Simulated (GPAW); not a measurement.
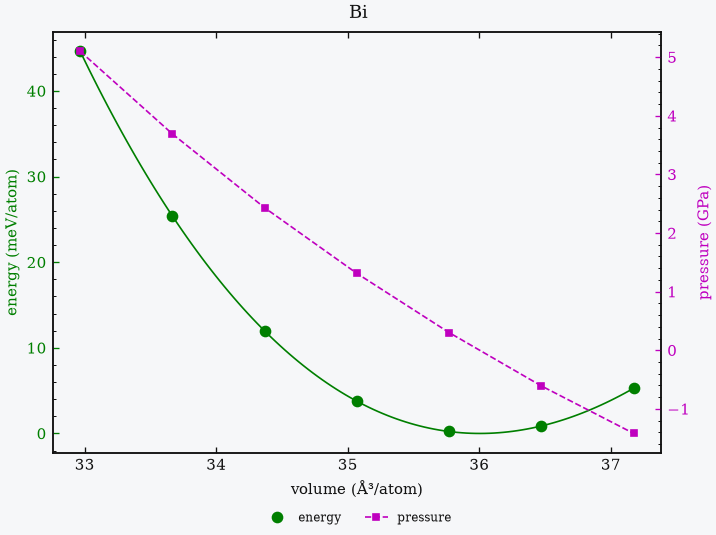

The picture above shows the energy and pressure against volume for Bi, space group R-3m (No. 166).

Starting cell:
```
CELL_PARAMETERS angstrom
2.26750 1.30914 3.93800
-2.26750 1.30914 3.93800
0.00000 -2.61828 3.93800
ATOMIC_POSITIONS crystal
Bi 0.76600 0.76600 0.76600
Bi 0.23400 0.23400 0.23400
```

Calculation (GPAW 26.7.0): PAW DFT in plane waves, on a grid or in atomic orbitals, no spin polarisation; energies at scaled volumes of the given cell, shape and fractions fixed, counted from the fit's minimum, third-order Birch-Murnaghan fit. Level: r2SCAN.

```csv
setting,value
k mesh,6×6×6
occupations,Fermi–Dirac
smearing width,0.05 eV
potentials,GPAW PAW data sets (gpaw data 1.2.1)
wave cutoff,600 eV
program settings,basis pw
```

How stiff is the solid, and where is its volume at rest?

Answer. A third-order Birch–Murnaghan fit gives V0 = 36.00 Å³/atom, B0 = 47.3 GPa and B′ = 4.6.

How does the pressure vary with volume?

Answer. It falls from 5.10 GPa at volume 32.97 Å³/atom to −1.42 GPa at 37.17 Å³/atom, and changes sign near 36.00 Å³/atom.

Caveats: spin-orbit coupling left out, heavy elements; the atomic fractions, and in a volume scan the shape, are frozen while scaling, which makes layered, chain and framework solids too stiff.

Time and hardware: the r2SCAN equation of state behind this (2 atoms in its input) took 4.5 min of wall time on 4 MPI ranks of Intel Xeon Platinum 8375C (Ice Lake). The host was shared with other jobs, which can slow a run.
